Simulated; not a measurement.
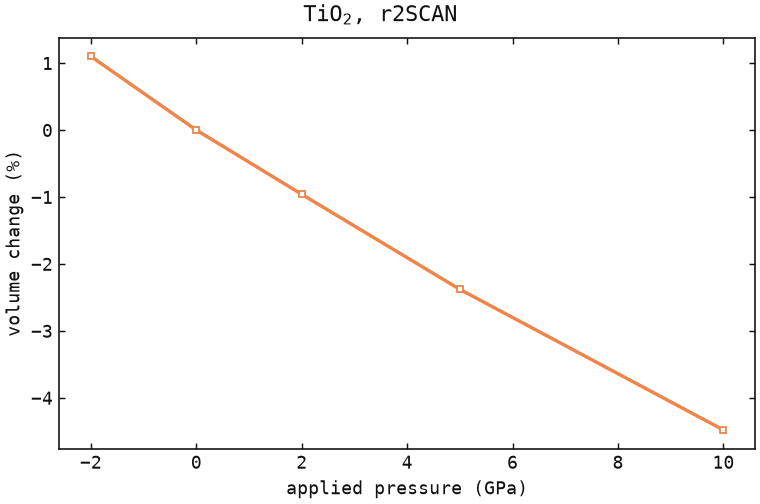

The picture above shows the volume change against applied pressure for TiO₂, space group I4/m (No. 87).

Cell as given: a = 6.431 Å, b = 6.431 Å, c = 6.431 Å, α = 94.91°, β = 94.91°, γ = 145.99°; 12 atoms.

How it was computed, with an electronic-structure code: volume, enthalpy and cell of a crystal along a series of hydrostatic pressures at zero temperature, keeping its symmetry; changes are against the given cell; the k mesh follows the cell and the gap; plane waves with PAW datasets, Γ-centred k mesh. Level: r2SCAN, no spin polarisation.

- wave cutoff: 500 eV
- occupations: Gaussian
- k mesh at zero pressure: 8×8×8
- smearing width at zero pressure: 0.02 eV

What does the volume change do across the range?

Answer. It falls from 1.10 % at applied pressure −2 GPa to −4.48 % at 10 GPa.

The computed values:

```
applied pressure (GPa)  volume change (%)
                    -2               1.10
                     0               0.00
                     2              -0.96
                     5              -2.38
                    10              -4.48
```

Cost: 5 timed runs behind this (inputs of 12 atoms) needed 3.1 to 6 min of wall time each (median 3.7 min), on 2 threads of Arm Neoverse V1 or Intel Xeon 6975P-C (Granite Rapids). For example: r2SCAN cell relaxation, 3.1 min. The hosts were shared, so the times are rough. The program was a development build.
